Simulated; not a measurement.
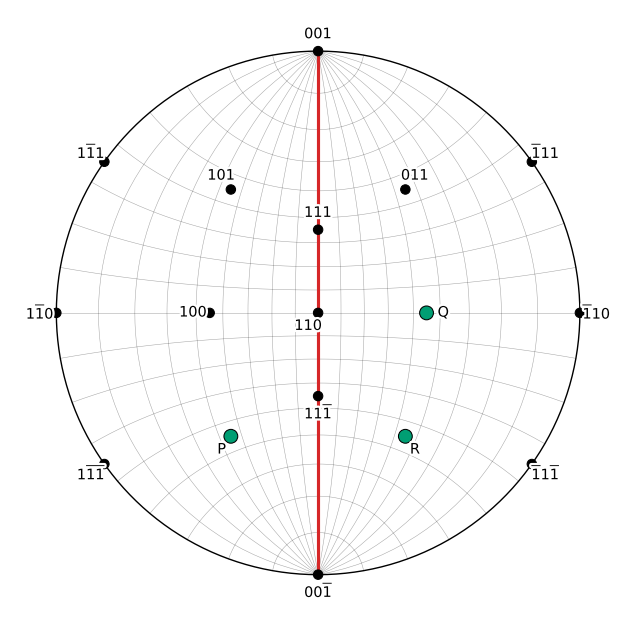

For K3IO, a calculation's input that goes back to an entry of the Crystallography Open Database (an earlier step may have relaxed or displaced it): stereographic projection of plane normals (upper hemisphere) centred on (1 1 0). Geometry calculated from the standardised cell; symmetry tolerance 0.002 Å.

a = 5.283 Å, b = 5.283 Å, c = 5.283 Å, α = 90.00°, β = 90.00°, γ = 90.00°.

Q: Index the poles marked P, Q, R.

A: P is (1 0 −1), 60.0° from the centre; Q is (0 1 0), 45.0° from the centre; R is (0 1 −1), 60.0° from the centre.

Q: Which zone does the coloured great circle trace?

A: The zone [1 −1 0]: its poles satisfy h − k = 0.

Q: What is the angle between the normals of (1 1 0) and (0 1 0), and what are their d_hkl = 1/|g|?

A: 45.0°; d = 3.736 Å and 5.283 Å.

Cost: the LDA single point behind this (5 atoms in its input) was stopped at its time limit after 9.6 s of wall time on one thread (processor not recorded). The program was a development build.
